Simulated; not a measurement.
# Calculations on Ti

### Relaxation

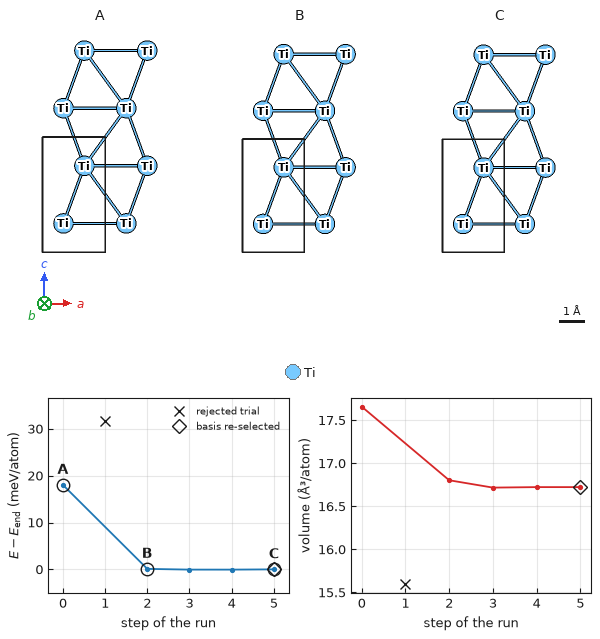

Frames of a relaxation of a crystal of Ti (set up in P6_3/mmc), marked on the history of the run. A ball-and-stick model of the cell of the calculation, repeated 2 × 1 × 2 with one cell outlined, seen along the b axis.

Computed with DFT PBEsol, scalar-relativistic, plane waves, PAW. (plane-wave cutoff 420 eV; k-point mesh 18 × 18 × 10; occupations gaussian; smearing width 0.1 eV; no spin polarisation; cell and atoms relaxed; force threshold 0.005 eV/Å; at most 80 steps)

> Describe the path.

The atoms keep their places relative to the cell (all moves are under 0.005 Å). The drawn cell changes as follows: a = b 2.950 → 2.900 Å (−1.7 %), c 4.686 → 4.591 Å (−2.0 %); the volume changes by −5.3 %. Near-neighbour distances that change, for instance: Ti–Ti 2.897 → 2.841 Å, Ti–Ti 2.950 → 2.900 Å. The space group stays P6_3/mmc (No. 194). The energy falls by 18.0 meV per atom in 3 accepted moves (5 points after the start). All forces vanish by symmetry, so only the cell relaxes. The pressure goes from −5.91 to 0.01 GPa. The line search rejected the trial step at point 1 of the run, counted from 0. The SCF was repeated once at an unchanged geometry on a basis and grid sized afresh for the cell, which shifted the energy by 0.1 meV per atom at most. The run took 32 s on 1 thread of AMD EPYC 7R43 64-Core Processor (Zen 3), with other jobs on the host, peak memory 0.47 GiB. From step 0 to 2: volume −4.8 %, energy −17.9 meV per atom. From step 2 to 5: volume −0.5 %, energy −0.1 meV per atom.

### Relaxation

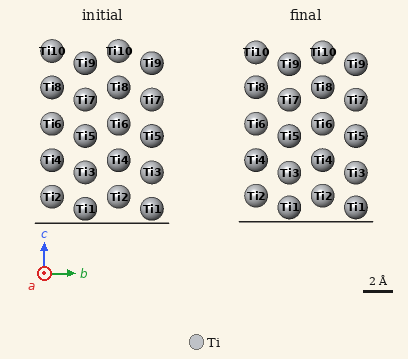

The structure of a slab of composition Ti (cut from the P6_3/mmc phase) before (left) and after (right) a relaxation, at one scale.

A spheres-only model of the 2 × 2 repeat of the cell, outlined in the plane, without the vacuum, seen along the a axis.

Case: (1 0 0) slab, atoms relaxed. The slab is the (1 0 0) face of Ti.

All numbers below come from DFT PBE, scalar-relativistic, plane waves, PAW. Settings: plane-wave cutoff 420 eV; k-point mesh 12 × 8 × 1; occupations gaussian; smearing width 0.1 eV; no spin polarisation; dipole correction; atoms relaxed in a fixed cell; force threshold 0.02 eV/Å; at most 60 steps.

> Describe what moved and what it gained.

The largest moves relative to the layer's centre, 0.097 Å, are those of Ti1 and Ti10. Ti10 goes along the normal (−c). The cell doesn't change. Some distances before and after: Ti1–Ti3 2.938 → 2.840 Å, Ti2–Ti4 2.938 → 2.887 Å, Ti2–Ti3 2.878 → 2.827 Å, Ti3–Ti5 2.938 → 2.949 Å. The energy falls by 39.8 meV per cell of the calculation in 3 geometry steps. Largest force component: 0.27 eV/Å at the start, 0.011 eV/Å at the end.

### A change

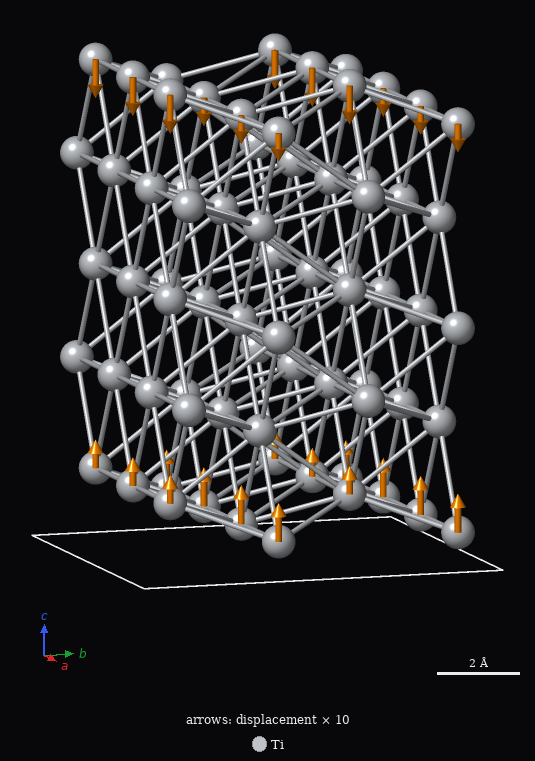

A (1 0 0) slab of Ti as cut from the relaxed bulk. The orange arrows show how the atoms are displaced, magnified 10 times. A ball-and-stick model of the 3 × 2 repeat of the cell, outlined in the plane, without the vacuum, seen slightly off an axis.

The calculation used DFT PBE, scalar-relativistic, plane waves, PAW. Set-up: plane-wave cutoff 420 eV; occupations gaussian; smearing width 0.1 eV; no spin polarisation. The k-mesh is chosen for each cell (12×8×13, 12×8×1).

Describe the change and its computed effect.

The atoms of the slab are relaxed at the bulk's in-plane cell. The surface energy (mean of the two faces) falls from 2.07 to 2.05 J/m². The top spacing, between the Ti and Ti planes, goes from 0.85 to 0.82 Å (−3.0 %), the bottom one (Ti to Ti) from 0.85 to 0.82 Å (−3.0 %). The cell stays as it was. The largest moves relative to the layer's centre, 0.097 Å, are those of Ti atoms. Some distances before and after: Ti–Ti 2.938 → 2.840 to 2.949 Å, Ti–Ti 2.878 → 2.827 to 2.887 Å.
